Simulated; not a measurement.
System: MnSe.

Input file:

```
crystal:
  lattice:
    - [2.7348298578, 2.7348298578, 0.0]
    - [-2.7348298578, 2.7348298578, 0.0]
    - [0.0, 0.0, 5.4696597156]
  atoms:
    - { symbol: Mn, position: [0.0, 0.0, 0.0], spin: 4.98 }
    - { symbol: Mn, position: [0.5, 0.5, 0.5], spin: 4.98 }
    - { symbol: Se, position: [0.5, 0.5, 0.0], spin: 0.16 }
    - { symbol: Se, position: [0.0, 0.0, 0.5], spin: 0.16 }
basis:
  ecutwfc: 500
kpoints:
  mp_grid: { grid: [14, 14, 10] }
hamiltonian:
  xc: r2scan
scf:
  occupations: { method: gaussian, width: 0.1 }
output:
  forces: true
  stress: true
  eigenvalues: true
  populations: true
  write_density: true
  write_potential: true
  elf: true
  volumetric_format: npy
magnetization:
  spin_polarized: true
```

Run with:

```sh
dft run input.yaml --threads 1 --pin off --max-ram 2560MiB --backend cpu --events-out ev --progress --plain --runs-dir out
```

Below, planes, directions and counts refer to the conventional cell (a = 5.47 Å, b = 5.47 Å, c = 5.47 Å, α = 90.00°, β = 90.00°, γ = 90.00°).

Space group Fm-3m; the SCF solution may not be the lowest one; the program warned that another magnetic order may lie lower; spin-polarised.

Level of theory: DFT r2SCAN, scalar-relativistic, plane waves, PAW.

What will maps of the valence pseudo-density, electron localisation function and spin density show?

Answer. Mn–Se (2.73 Å): ρ at the midpoint is about 0.28 e/Å³, with its minimum of 0.25 e/Å³ about 1.2 Å from Mn; the ELF is about 0.50 at the midpoint.
The largest spin moments sit on Mn: +4.5 μB (×4) in one cell of 8 atoms, with smaller moments on other sites: Se (up to +0.14 μB): parallel moments (a ferromagnetic arrangement) in this solution. The cell of the calculation (4 atoms) carries 10.0 μB of net spin moment.

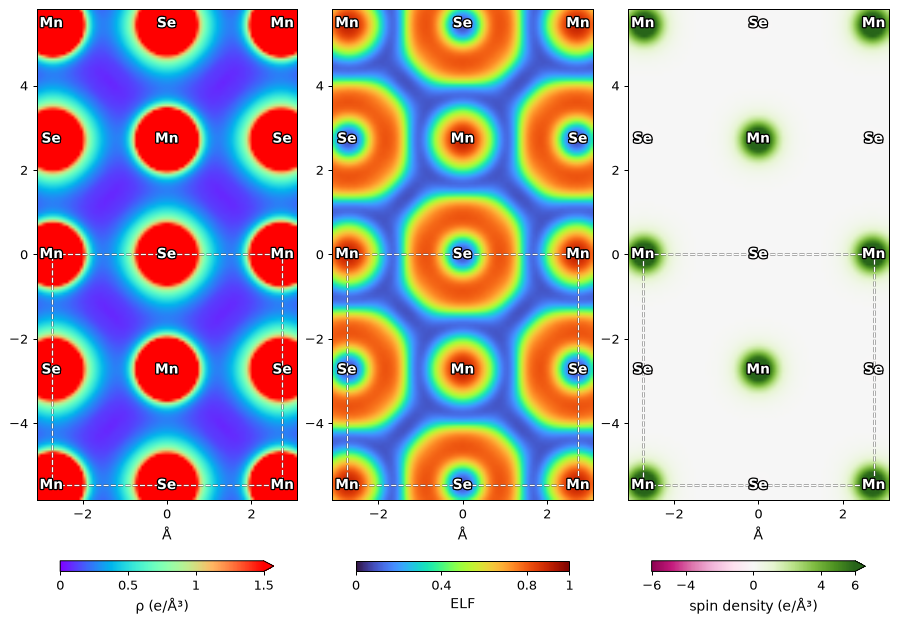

Computed valence pseudo-density, electron localisation function and spin density on the (001) plane of the conventional cell, in this order. 

In a PAW calculation such maps are meaningful between the atoms, not at the nuclei.

A run of the r2SCAN single point behind this (4 atoms in its input) took 6.9 min of wall time on one thread of Arm Neoverse V1, with a peak memory of 1.5 GiB. The host was shared, so the time is rough. The program was a development build.
